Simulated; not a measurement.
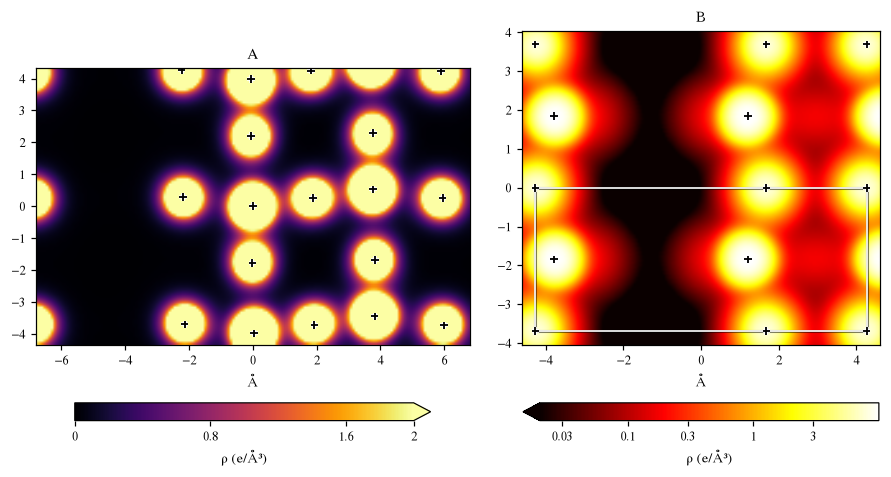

The valence electron density of 2 systems, each on a plane through atoms (crosses mark nuclei in the plane).

The calculation used an electronic-structure code, DFT r2SCAN, scalar-relativistic, plane waves, PAW.

System 1: Nb2O5, the (010) plane of the conventional cell. Space group C2/m; a structure from a database of computed crystals, not necessarily the ambient phase.

System 2: TiO2, the (010) plane of the conventional cell. Space group I4/m; a structure from a database of computed crystals, not necessarily the ambient phase; changed on purpose from its base cell (equal strain along all axes, cell held, atoms relaxed: -2.0 %); computed pressure about 14 GPa in this cell; computed without spin polarisation.

```yaml
crystal:
  lattice:
    - [8.52385, 0.00000, 0.00000]
    - [0.00000, -8.52385, 0.00000]
    - [0.00000, 0.00000, -3.68652]
  atoms:
    - { symbol: Ti, position: [0.01074, 0.70742, 0.00000] }
    - { symbol: Ti, position: [0.51074, 0.20742, 0.50000] }
    - { symbol: Ti, position: [0.20742, 0.48926, 0.50000] }
    - { symbol: Ti, position: [0.70742, 0.98926, 0.00000] }
    - { symbol: Ti, position: [0.79258, 0.51074, 0.50000] }
    - { symbol: Ti, position: [0.29258, 0.01074, 0.00000] }
    - { symbol: Ti, position: [0.48926, 0.79258, 0.50000] }
    - { symbol: Ti, position: [0.98926, 0.29258, 0.00000] }
    - { symbol: O, position: [0.15118, 0.50057, 0.00000] }
    - { symbol: O, position: [0.65118, 0.00057, 0.50000] }
    - { symbol: O, position: [0.34225, 0.33369, 0.50000] }
    - { symbol: O, position: [0.84225, 0.83369, 0.00000] }
    - { symbol: O, position: [0.00057, 0.34882, 0.50000] }
    - { symbol: O, position: [0.50057, 0.84882, 0.00000] }
    - { symbol: O, position: [0.16631, 0.84225, 0.00000] }
    - { symbol: O, position: [0.66631, 0.34225, 0.50000] }
    - { symbol: O, position: [0.33369, 0.65775, 0.50000] }
    - { symbol: O, position: [0.83369, 0.15775, 0.00000] }
    - { symbol: O, position: [0.99943, 0.65118, 0.50000] }
    - { symbol: O, position: [0.49943, 0.15118, 0.00000] }
    - { symbol: O, position: [0.65775, 0.66631, 0.50000] }
    - { symbol: O, position: [0.15775, 0.16631, 0.00000] }
    - { symbol: O, position: [0.34882, 0.99943, 0.50000] }
    - { symbol: O, position: [0.84882, 0.49943, 0.00000] }
```

Which map belongs to which system?

Answer. Panel A is system 1, Nb2O5: the plane holds Nb and O. Nb–O (1.77 Å): ρ at the midpoint is about 1.5 e/Å³. Panel B is system 2, TiO2: the plane holds Ti and O. Ti–O (1.91 Å): ρ is about 0.79 e/Å³ halfway.

Wall-clock times: r2SCAN cell relaxation (7 atoms), 79 s on 2 threads of Arm Neoverse V2; r2SCAN relaxation (12 atoms), 6 min on 2 threads of Intel Xeon 6975P-C (Granite Rapids). Launch command: `dft run input.yaml --threads 2 --pin off --max-ram 5120MiB --backend cpu --events-out ev --progress --plain --runs-dir out`. This isn't a like-for-like benchmark. The hosts were shared with other jobs. The program was a development build.
